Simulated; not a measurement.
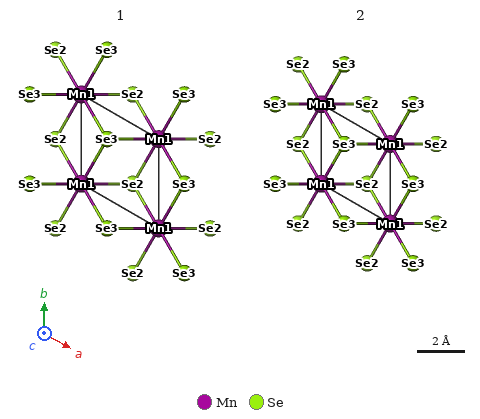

Two geometries of crystalline MnSe$_{2}$ (a generated structure, set up in P-3m1) (coarse preliminary run), drawn at one scale. One is the start of a relaxation, the other its converged end. Style: ball-and-stick. Shown: the cell of the calculation, along the c axis.

All numbers below come from an electronic-structure code, DFT PBEsol, scalar-relativistic, plane waves, PAW. (plane-wave cutoff 420 eV; k-point mesh 6 × 6 × 4; occupations gaussian; smearing width 0.1 eV; collinear spin; cell and atoms relaxed; force threshold 0.05 eV/Å; at most 60 steps)

**Which one is relaxed?**

Structure 2 is the relaxed one. Case: Sn → Mn on all its sites, cell and atoms relaxed. The largest moves relative to the cell, 0.035 Å, are those of Se2 and Se3. Se2 goes along +c. Mn stays in place. The drawn cell changes as follows: a = b 3.817 → 3.401 Å (−10.9 %), c 6.155 → 5.680 Å (−7.7 %); the volume changes by −26.8 %. Near-neighbour distances that change, for instance: Mn1–Se2 2.716 → 2.428 Å. The space group stays P-3m1 (No. 164). After 4 accepted moves (6 points after the start) the energy has fallen by 383 meV per atom. The largest force component goes from 1.6 to 0.021 eV/Å. Pressure: −12.93 GPa at the start and 0.11 GPa at the end. The line search rejected the trial step at point 3 of the run, counted from 0. The SCF was repeated once at an unchanged geometry on a basis and grid sized afresh for the cell, which shifted the energy by 0.8 meV per atom at most. Cost: 67 s on 1 thread of Arm Neoverse V1, with other jobs on the host, peak memory 0.43 GiB.

Limits of the set-up: without a dispersion correction the spacing of layers or molecules that only dispersion holds together is unreliable.
